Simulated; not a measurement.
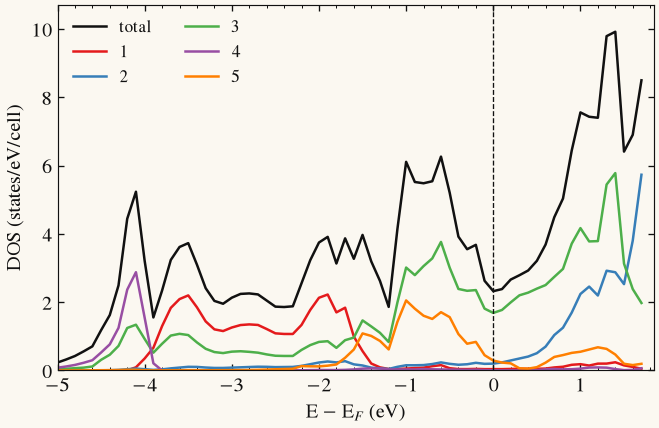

Density of states. Energies are counted from the Fermi level. The partial curves are projected on Löwdin-orthogonalised atomic shells.

Calculation on cubic antiperovskite-type La3AlN, space group Pm-3m (No. 221), 5 atoms in the cell; cubic a = 5.098 Å.

Computed with an electronic-structure code: PBEsol, built-in PAW, no spin polarisation, no spin-orbit coupling, 5×5×5 k mesh in the self-consistent step, 420 eV cutoff, Fermi-Dirac smearing of 0.05 eV.

Q: Assign each number in the legend. The candidates: Al p, Al s, La d, La f, N p.

A: 1 is N p; 2 is La f; 3 is La d; 4 is Al s; 5 is Al p.

Q: Metal or insulator, and how many states lie at the Fermi level?

A: It is a metal. The density of states at the Fermi level is about 2.7 per eV and cell (mean within 0.25 eV), or 0.55 per atom.

The density of states comes from the program's own step for it, whose mesh and broadening can differ from those of the self-consistent step. The PAW data sets were made with another functional. The k mesh is thin for a metal, so its Fermi level is uncertain. The cell comes from a database of computed structures, and whether it is the stable form of this composition wasn't checked.

Time and hardware: the run behind this (5 atoms in its input) needed 2.5 s of wall time on 2 threads of Intel Xeon 6975P-C (Granite Rapids), with a peak memory of 0.46 GiB. Launch command: `dft run input.yaml --threads 2 --pin off --max-ram 5632MiB --backend cpu --events-out ev --progress --plain --runs-dir out`. The host was shared with other jobs. The program was a development build.
